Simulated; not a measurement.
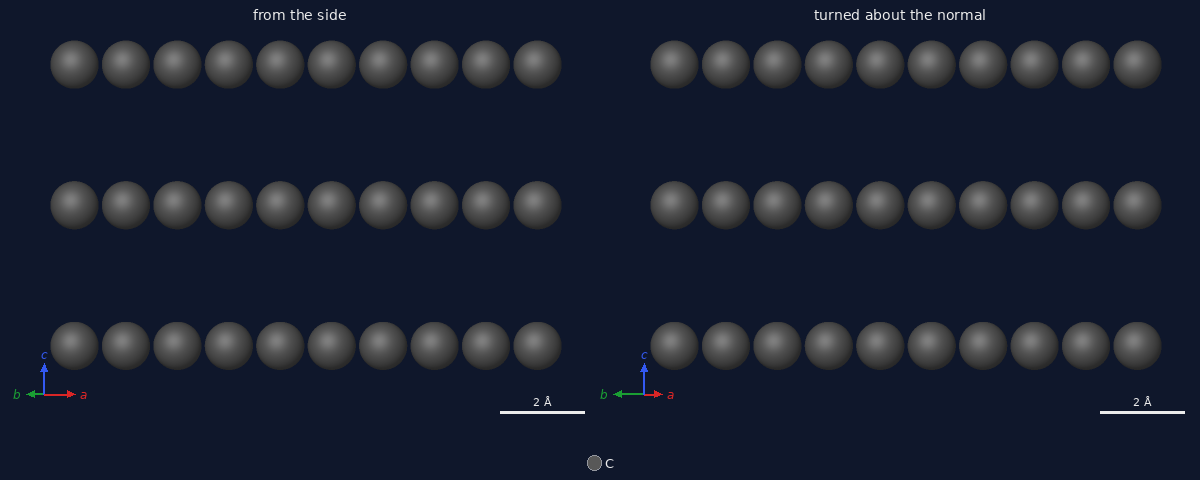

A spheres-only picture of a periodic slab, seen from the side and turned about the normal. The surface normal points up in side views; the vacuum is left out. 3×3 cells are drawn in the plane, with atoms at the edges repeated.

The cell holds 6 C. The slab was cut from bulk C (P6_3/mmc).

Read the thickness off the scale bar.

Answer. About 7 Å from the lowest to the highest atom.

What is the order of the atomic planes, starting from the top?

Answer. Three planes: C / C / C.

Name the surface by its Miller indices.

Answer. (0 0 1).

The initial geometry was a structure based on an entry of the Crystallography Open Database, from which, or from its relaxed cell, a slab was cut. The atoms were relaxed in a fixed cell with the program, DFT PBE+D3(BJ), scalar-relativistic, plane waves, PAW, but for two held in place.

Cost: a run of the PBE+D3(BJ) relaxation behind this (6 atoms in its input) took 7.1 s on one thread of AMD EPYC 7R43 (Zen 3), with a peak memory of 0.38 GiB. The host was shared, so the time is rough. The program was a development build.
